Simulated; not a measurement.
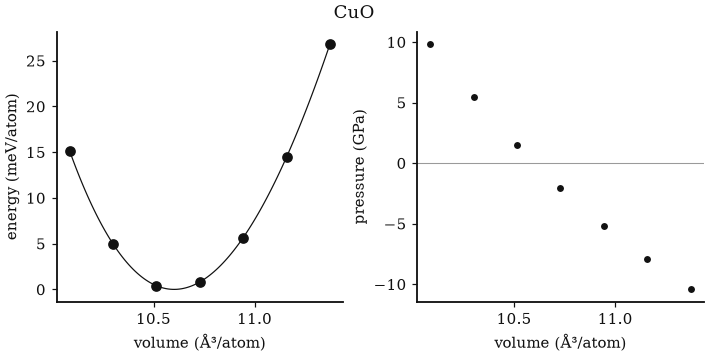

Caption: Energy and pressure against volume for CuO, space group C2/c (No. 15).

A third-order Birch–Murnaghan fit gives V0 = 10.60 Å³/atom, B0 = 175 GPa and B′ = 4.7. The energy is 15.13 meV/atom at volume 10.09 Å³/atom and 26.81 meV/atom at 11.37 Å³/atom; the lowest computed point is at volume 10.51 Å³/atom (0.40 meV/atom), in a single well. The pressure falls from 9.84 GPa at volume 10.09 Å³/atom to −10.43 GPa at 11.37 Å³/atom, and changes sign near 10.60 Å³/atom.

How it was computed, with an electronic-structure code: all-electron LAPW DFT, no spin polarisation; energies at scaled volumes of the given cell, shape and fractions fixed, counted from the fit's minimum, third-order Birch-Murnaghan fit. Level: PBEsol.

```csv
setting,value
k mesh,9×9×5
occupations,Fermi–Dirac
smearing width,0.05 eV
potentials,"all electron LAPW, scalar relativistic"
program settings,basis error eV/atom 0.001
```

Starting cell:
```
CELL_PARAMETERS angstrom
2.87950 0.00000 0.00000
0.03907 2.87928 0.00000
0.01750 0.01724 5.17634
ATOMIC_POSITIONS crystal
Cu 0.00000 0.50000 0.00000
Cu 0.50000 0.00000 0.50000
O 0.99842 0.00167 0.74989
O 0.00158 0.99833 0.25011
```

Note: the atomic fractions, and in a volume scan the shape, are frozen while scaling, which makes layered, chain and framework solids too stiff.

Run time: the PBEsol equation of state behind this (4 atoms in its input) needed 7.3 min of wall time on 2 threads of Intel Xeon Platinum 8375C (Ice Lake). The host was shared with other jobs. The program was a development build.
